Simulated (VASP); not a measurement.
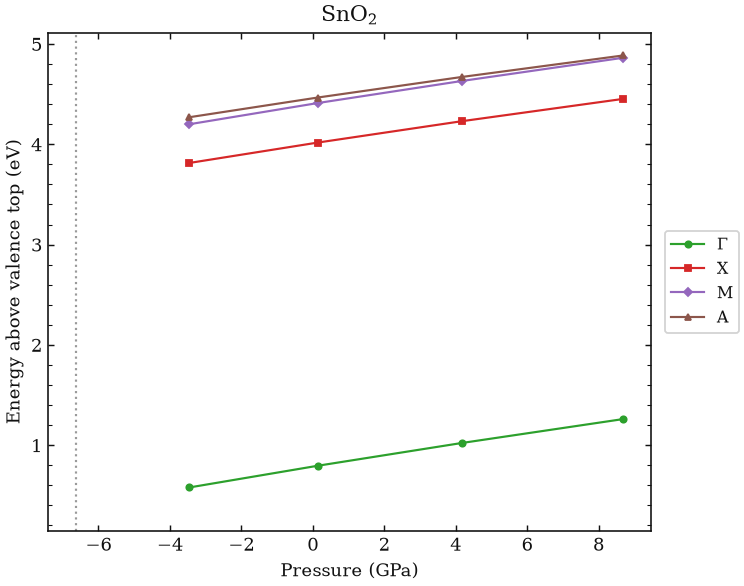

Lowest conduction level at each named k point, counted from the valence-band top at Γ. One run is left out (dotted line).

System: rutile-type SnO$_{2}$, space group P4_2/mnm, 6 atoms in the cell. The cell is scaled at fixed shape and fractional positions. At 12.40 Å³/atom, a = 4.797 Å, c = 3.234 Å (tetragonal axes). Computed with VASP 6.6.1: PBE with D3(BJ) dispersion, VASP PAW PBE potentials, release 64 (Sn_d, O), no spin polarisation, no spin-orbit coupling, 6×6×8 k mesh, 520 eV cutoff, Gaussian smearing of 0.02 eV.

```
pressure  Γ (eV)  X (eV)  M (eV)  A (eV)  volume (Å³/atom)
−3.5 GPa    0.58    3.81    4.20    4.27             12.65
 0.1 GPa    0.80    4.02    4.41    4.47             12.40
 4.2 GPa    1.02    4.23    4.63    4.67             12.15
 8.7 GPa    1.26    4.45    4.86    4.89             11.91
```

> Fill in the row for −6.6 GPa.

Fits through the other points give 0.41 eV at Γ, 3.65 eV at X, 4.03 eV at M and 4.12 eV at A (straight lines). The run itself gives 0.37, 3.62, 4.00 and 4.08 eV, within 0.04 eV of the estimates.

> What are the pressure coefficients?

Straight lines through the points have slopes of +58 at Γ, +54 at X, +56 at M and +52 at A (meV per GPa).

> Which of these conduction levels is lowest, and does that change?

The lowest is the one at Γ, over the whole range, so among these points the gap stays direct.

LDA, GGA and most meta-GGA functionals understate gaps.

Time and hardware: 5 timed runs behind this (PBE+D3(BJ) equation of state; inputs of 6 atoms) took 25 to 26 s of wall time each (median 25 s), on 2 MPI ranks of Intel Xeon Platinum 8559C (Emerald Rapids). Launch command: `mpirun -np 2 vasp_std > vasp.out`. The hosts were shared with other jobs, which can slow a run.
